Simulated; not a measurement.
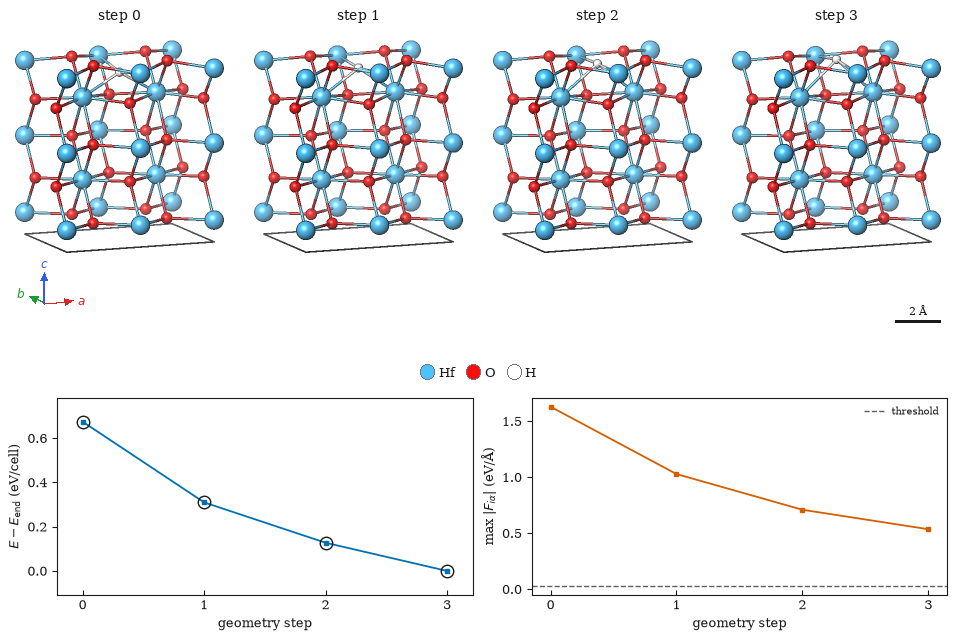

Frames of a constrained relaxation of a slab of composition Hf$_{10}$HO$_{20}$ (cut from the Fm-3m phase), marked on the history of the run. A ball-and-stick model of the cell of the calculation, outlined in the plane, without the vacuum (origin shifted), seen slightly off an axis.

Case: H put at a hollow O-O site. The slab is the (1 1 0) face of HfO2 with H on it. 12 atoms are held fixed.

All numbers below come from DFT PBE+D3(BJ), scalar-relativistic, plane waves, PAW. (plane-wave cutoff 420 eV; k-point mesh 4 × 5 × 1; occupations gaussian; smearing width 0.05 eV; collinear spin; dipole correction; atoms relaxed in a fixed cell; force threshold 0.03 eV/Å; at most 70 steps)

What happens along the run?

The run was cut off at its time limit before the relaxation converged, so the last structure is only a point on the way. The energy falls by 0.675 eV per cell of the calculation in 3 geometry steps. The largest force component left free by the constraints goes from 1.6 to 0.54 eV/Å. The largest move is that of the H atom, 0.59 Å along the normal (+c). Largest moves by element: H 0.59 Å, O 0.05 Å, Hf 0.02 Å. The cell doesn't change. Some distances before and after: H–Hf 2.068 → 2.410 Å, Hf–O 2.255 → 2.217 Å, Hf–O 2.186 → 2.169 Å, H–Hf 2.562 → 2.548 Å. Among the angles between lasting bonds that change: Hf–H–Hf 120.3° → 95.4°, Hf–H–Hf 94.0° → 86.3°, Hf–H–Hf 163.9° → 169.1°. From step 0 to 1: the H atom moves most (0.19 Å), energy −0.365 eV per cell of the calculation. From step 1 to 2: the H atom moves most (0.19 Å), energy −0.183 eV per cell of the calculation. From step 2 to 3: the H atom moves most (0.20 Å), energy −0.127 eV per cell of the calculation.

```
step  E − E(0), meV/atom  largest force component, eV/Å
   0                0.00                         1.6292
   1              -11.77                         1.0282
   2              -17.66                         0.7095
   3              -21.76                         0.5356
```

Limits of the set-up: the periodic images lie only 5.1 Å apart, so the values are limited by the cell's size.

The PBE+D3(BJ) relaxation behind this (31 atoms in its input) was stopped at its time limit after 13 min of wall time on 4 threads of Arm Neoverse V1, with a peak memory of 5.4 GiB. Command: `dft run input.yaml --threads 4 --pin off --max-ram 10240MiB --backend cpu --events-out ev --progress --plain --runs-dir out`. The host was shared, and the program was a development build.
